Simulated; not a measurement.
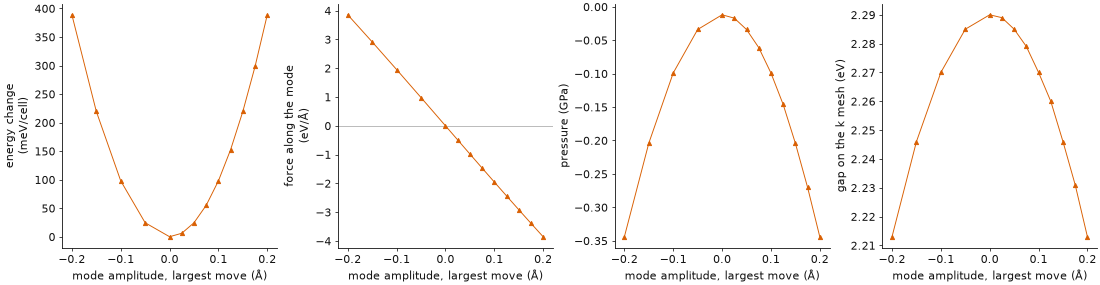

The figure shows the energy change, force along the mode, pressure and gap on the k mesh against mode amplitude for AlGa₃N₄, space group P-43m (No. 215).

Structure:
```
CELL_PARAMETERS angstrom
4.46763 0.00000 0.00000
0.00000 4.46763 0.00000
0.00000 0.00000 4.46763
ATOMIC_POSITIONS crystal
Al 0.00000 0.00000 0.00000
Ga 0.50000 0.50000 0.00000
Ga 0.50000 0.00000 0.50000
Ga 0.00000 0.50000 0.50000
N 0.75503 0.75503 0.24497
N 0.75503 0.24497 0.75503
N 0.24497 0.75503 0.75503
N 0.24497 0.24497 0.24497
```

Displacement pattern for amplitude 1 (x, y, z for each atom, in the order of the cell):
```
atom      x      y      z
 Al1   0.00   0.00   0.00
 Ga2   0.00   0.00   0.00
 Ga3   0.00   0.00   1.00
 Ga4   0.00   0.00  -1.00
  N5  -0.31   0.31   0.00
  N6   0.31   0.31   0.00
  N7  -0.31  -0.31   0.00
  N8   0.31  -0.31   0.00
```

Computed with an electronic-structure code: a normal mode of the cell frozen into a crystal at growing amplitude, by plane-wave density functional theory with PAW datasets, free energies less that of the undisturbed cell, pressure positive in compression; scalar-relativistic. Level: PBEsol, no spin polarisation.

- wave cutoff: 420 eV
- k mesh: 6×6×6
- occupations: Gaussian
- smearing width: 0.05 eV
- k shift: (0, 0, 0) (mesh steps)
- start: relaxed

The points at mode amplitude −0.15, −0.05, 0.1 and 0.2 follow from computed ones by symmetry.

### Does the undistorted structure sit at the bottom of the curve?

Yes: the energy rises on both sides of the starting structure, which is therefore a minimum along this path.

### Read off the course of the force along the mode.

It falls from 3.85 eV/Å at mode amplitude −0.200 Å to −3.85 eV/Å at 0.200 Å, and changes sign near 0.000 Å.

### Read off the course of the pressure.

It goes from −0.344 GPa at mode amplitude −0.200 Å to −0.344 GPa at 0.200 Å, not monotonically, with a high of −0.012 GPa at 0.000 Å.

Time and hardware: 9 of the runs behind this (PBEsol single point; inputs of 8 atoms) took 6.9 to 9.6 s of wall time each (median 7.1 s), on 2 threads of Arm Neoverse N1 or Arm Neoverse V2. Launch command: `dft run input.yaml --threads 2 --pin off --max-ram 5120MiB --backend cpu --events-out ev --progress --plain --runs-dir out`. The hosts were shared, so the times are rough. The program was a development build.
